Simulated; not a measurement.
Consider CuO$_{2}$.

The calculation's input:

```
crystal:
  lattice:
    - [2.421291, 0.0, 0.0]
    - [0.0, 6.445952, 0.0]
    - [0.0, 0.0, 7.067043]
  atoms:
    - { symbol: Cu, position: [0.0, 0.5, 0.0] }
    - { symbol: O, position: [0.0, 0.5, 0.412435], spin: 1.0 }
    - { symbol: O, position: [0.0, 0.5, 0.587565], spin: -1.0 }
basis:
  ecutwfc: 420
kpoints:
  mp_grid: { grid: [18, 8, 6] }
hamiltonian:
  xc: pbesol
scf:
  occupations: { method: gaussian, width: 0.1 }
  lower_state_search: "off"
output:
  forces: true
  stress: true
  eigenvalues: true
  populations: true
  write_density: true
  write_potential: true
  elf: true
  volumetric_format: npy
magnetization:
  spin_polarized: true
```

Launched as:

```sh
dft run input.yaml --threads 1 --pin off --max-ram 2560MiB --backend cpu --events-out ev --progress --plain --runs-dir out
```

Below, planes, directions and counts refer to the conventional cell (a = 2.42 Å, b = 6.45 Å, c = 7.07 Å, α = 90.00°, β = 90.00°, γ = 90.00°).

Space group Pmmm (the run itself found Pmm2); a cell that goes back to a database of computed crystals (as listed there, or changed since), not necessarily the ambient phase; not relaxed (largest force 1.1 eV/Å); computed pressure about −2 GPa in this cell; the SCF solution may not be the lowest one; the program warned that a starting moment wasn't kept; spin-polarised, but the moments vanished.

Theory: DFT PBEsol, scalar-relativistic, plane waves, PAW.

Q: What will maps of the valence pseudo-density and electron localisation function show?

A: O–O (1.24 Å): ρ at the midpoint is about 3.4 e/Å³; the ELF peaks at about 0.75 between the atoms.
Cu–Cu (2.42 Å): ρ is about 0.32 e/Å³ halfway; the ELF is about 0.20 at the midpoint (no shared electron pair shows on this line).

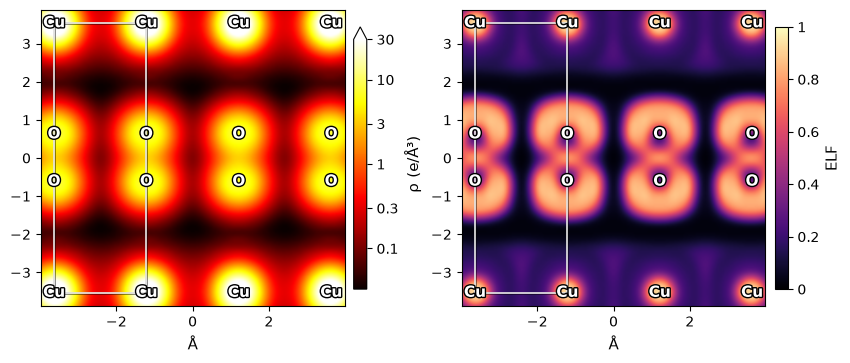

Computed valence pseudo-density and electron localisation function on the (010) plane of the conventional cell, in this order. 

Cost: the PBEsol single point behind this (3 atoms in its input) took 6.6 min on one thread of Intel Xeon at 2.5 GHz (Skylake/Cascade Lake), with a peak memory of 1 GiB. The host was shared with other jobs. The program was a development build.
